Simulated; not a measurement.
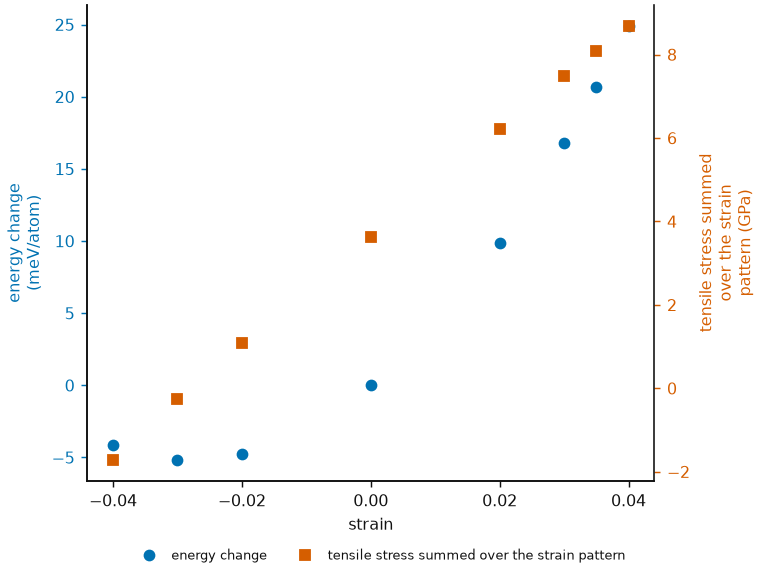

The figure shows the energy change and tensile stress summed over the strain pattern against strain for TiPd, space group Pm-3m (No. 221).

Starting cell:
```xyz
2
Lattice="3.1800 0.0000 0.0000 0.0000 3.1800 0.0000 0.0000 0.0000 3.1800" Properties=species:S:1:pos:R:3 pbc="T T T"
Ti    1.5900    1.5900    1.5900
Pd    0.0000    0.0000    0.0000
```

Calculation: homogeneous strain of a crystal along one Voigt pattern with engineering shear, fractional coordinates fixed, by plane-wave density functional theory with PAW datasets, free energies less that of the undisturbed cell; scalar-relativistic. Level: r2SCAN, no spin polarisation.

wave cutoff 500 eV; k mesh 16×16×16; occupations Gaussian; smearing width 0.15 eV; k shift (0, 0, 0) (mesh steps); start as given; strain pattern (0, 0, 1, 0, 0, 0) (xx yy zz yz xz xy with engineering shear).

The points at strain −0.010 and 0.010 are left out of the plot. What values does the calculation give there?

```csv
strain,energy change (meV/atom),tensile stress summed over the strain pattern (GPa)
-0.010,-3.00,2.4
0.010,4.28,4.9
```

Note: reference crystal is not relaxed.

Timing: 10 of the runs behind this (r2SCAN single point; inputs of 2 atoms) took 9 to 28 s of wall time each (median 22 s), on one thread of Arm Neoverse V2. Launch command: `dft run input.yaml --threads 1 --pin off --max-ram 2560MiB --backend cpu --events-out ev --progress --plain --runs-dir out`. The hosts were shared, and the program was a development build.
